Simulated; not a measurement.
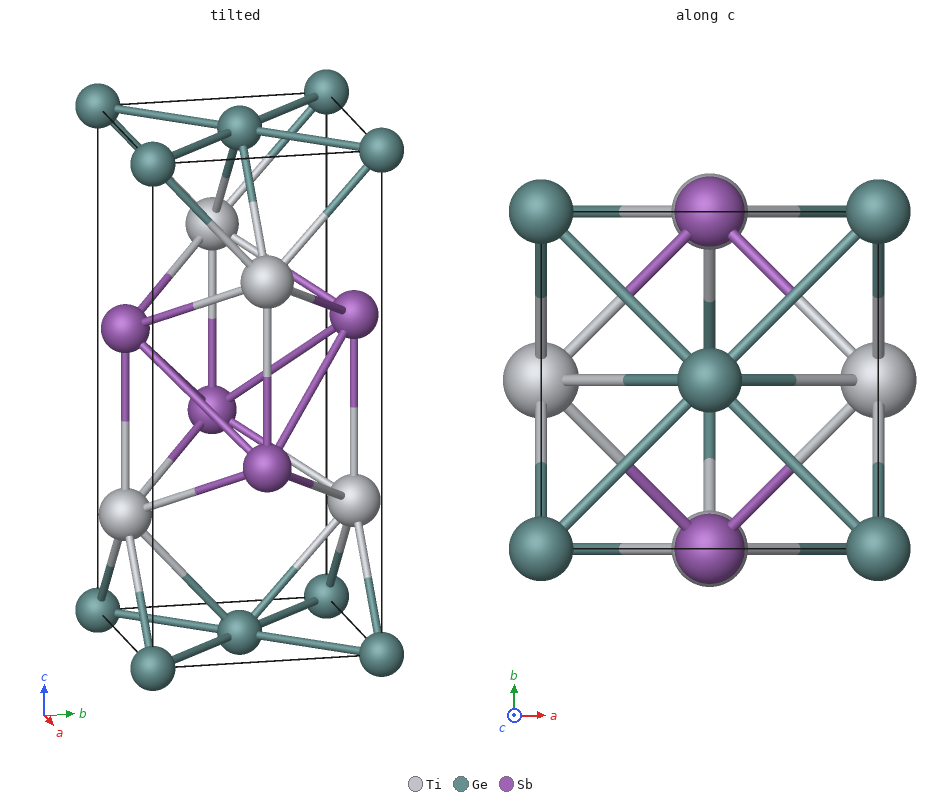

The figure gives a ball-and-stick picture of the atoms, viewed slightly off an axis and along the c axis. The frame is the conventional unit cell; atoms at its boundary are shown with their periodic copies. Cell: a = 3.67 Å, b = 3.67 Å, c = 8.15 Å, α = 90.00°, β = 90.00°, γ = 90.00°.

The structure was taken from a measured structure from the Crystallography Open Database. Earlier steps of the study, as a rule a relaxation of our own, may have changed the cell and positions, so they can lie some per cent off the listed ones. A calculation with the program used it as input.

Question: Describe the crystal.

Answer: Formula: TiGeSb. The space group is P4/nmm (No. 129); the lattice is primitive tetragonal. The structure type is PbFCl type. Counting shared atoms by their share gives 2 Ti, 2 Ge, 2 Sb, or 6 atoms. Numbers of contacts at bonding distance: Ti 9, Ge 8 and Sb 9.

The numbers come from DFT PBEsol, scalar-relativistic, plane waves, PAW, using a 420 eV plane-wave basis, a 10×10×6 grid in reciprocal space, Gaussian smearing of 0.1 eV, no spin polarisation.

Question: Does it come out as a metal, or with a gap?

Answer: A metal: bands cross the Fermi level.

Question: Estimate the Bader charges.

Answer: Ti +1.13 e; Ge -0.51 e; Sb -0.63 e.

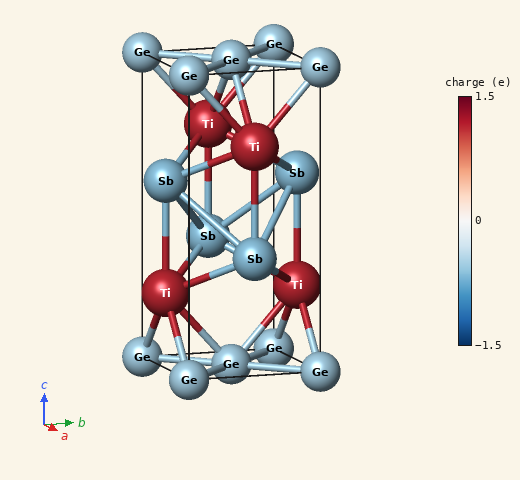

The atoms coloured by those charges. The run's cell of 6 atoms is drawn.

Question: Is this the optimised geometry for these settings?

Answer: Yes. All forces vanish to within 0.01 eV/Å. The pressure is 0.0 GPa, close to zero.

Run time: a run of the PBEsol single point behind this (6 atoms in its input) took 2.3 min of wall time on one thread of Arm Neoverse V2, with a peak memory of 0.86 GiB. Command: `dft run input.yaml --threads 1 --pin off --max-ram 2560MiB --backend cpu --events-out ev --progress --plain --runs-dir out`. The host was shared, so the time is rough. The program was a development build.
